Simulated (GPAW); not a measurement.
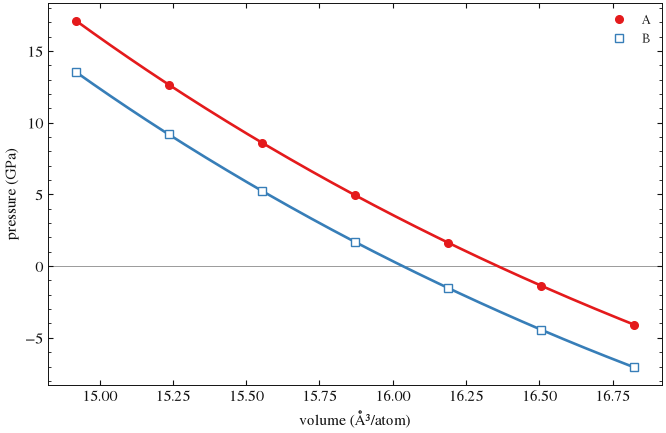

The figure shows the pressure against volume, with one curve for each functional, for SiO₂ (space group P6_322). The labels are replaced by letters. In alphabetical order the cases are: LDA; PBEsol.

How it was computed, with GPAW 26.7.0: PAW DFT in plane waves, on a grid or in atomic orbitals, no spin polarisation; energies at scaled volumes of the given cell, shape and fractions fixed, counted from the fit's minimum, third-order Birch-Murnaghan fit. All runs: no spin polarisation.

k mesh 4×4×2; occupations Fermi–Dirac; smearing width 0.05 eV; wave cutoff 800 eV.

Which letter stands for which functional?

A: PBEsol; B: LDA.

Note: the atomic fractions, and in a volume scan the shape, are frozen while scaling, which makes layered, chain and framework solids too stiff.

Wall time of the runs with 12 atoms in the input: LDA equation of state, 11 min; PBEsol equation of state, 12 min. They ran on one thread of Intel Xeon Platinum 8259CL (Skylake/Cascade Lake). Each time covers all that its run computed. The hosts were shared with other jobs.
